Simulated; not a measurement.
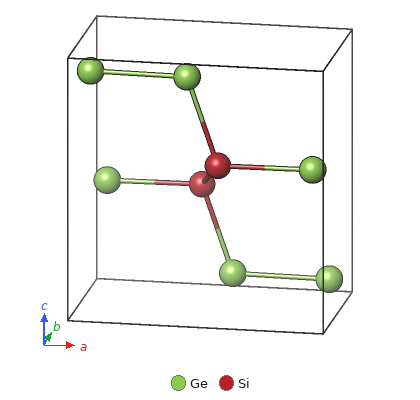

SiGe3, space group P2_1/m (No. 11), a = 6.602 Å, b = 3.998 Å, c = 6.931 Å, α = 90.00°, β = 90.02°, γ = 90.00°. Origin: coordinates from a relaxation with DFT PBE, scalar-relativistic, plane waves, PAW. Forms under 0.4 % of the area are left out.

Question: Which faces does the BFDH rule predict for this crystal?

Answer: The forms computed, by share of the surface:

```tsv
form	faces	d (Å)	share of area (%)
{001}	2	6.931	38.1
{100}	2	6.602	36.3
{011}	4	3.463	13.9
{110}	4	3.420	11.7
```

Widths along a, b and c stand as 1.00 : 2.20 : 0.95.

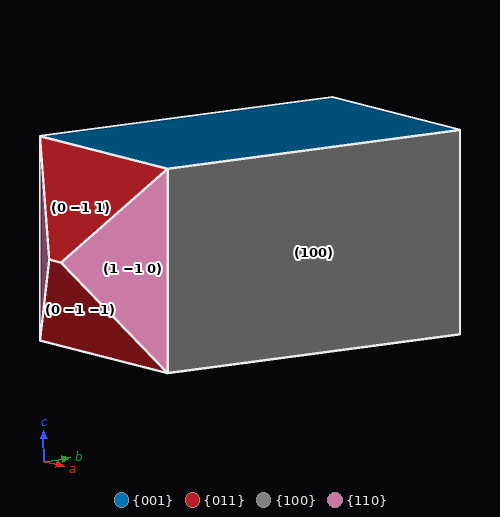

The computed shape, faces indexed. The rule is geometric and ignores bonding and growth conditions.

The PBE cell relaxation behind this (8 atoms in its input) needed 3.1 min of wall time on one thread of Intel Xeon 6975P-C (Granite Rapids), with a peak memory of 1.1 GiB. The host was shared, so the time is rough. The program was a development build.
